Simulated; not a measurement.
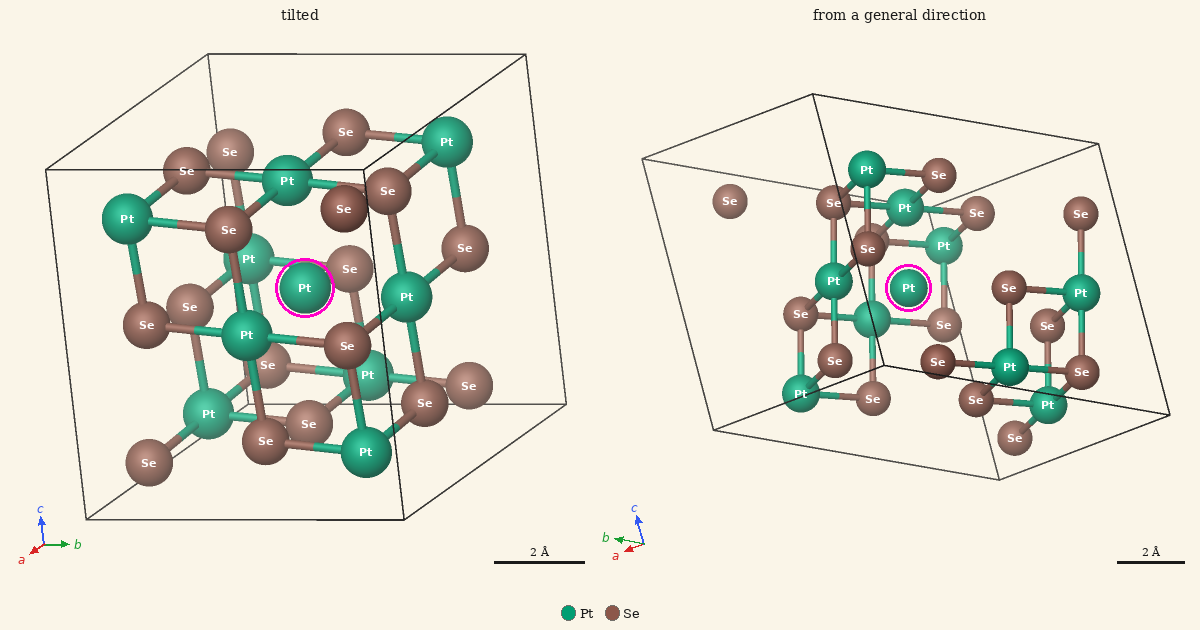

A ball-and-stick rendering, viewed slightly off an axis and from a general direction. Lines trace the edges of the supercell. The host is PtSe2, in a cell of 27 sites, and the cell is neutral. A ring marks the defect's site.

**What defect is present?**

Platinum on a selenium site (an antisite). It has no bonds drawn to it. Some metal-metal contacts may not be counted.

The atoms were relaxed in the host's cell with DFT PBE, scalar-relativistic, plane waves, PAW.

Run time: the PBE relaxation behind this (27 atoms in its input) took 2.6 min of wall time on 4 threads of Arm Neoverse V2, with a peak memory of 3.5 GiB. The machine was shared, so the time is rough. The program was a development build.
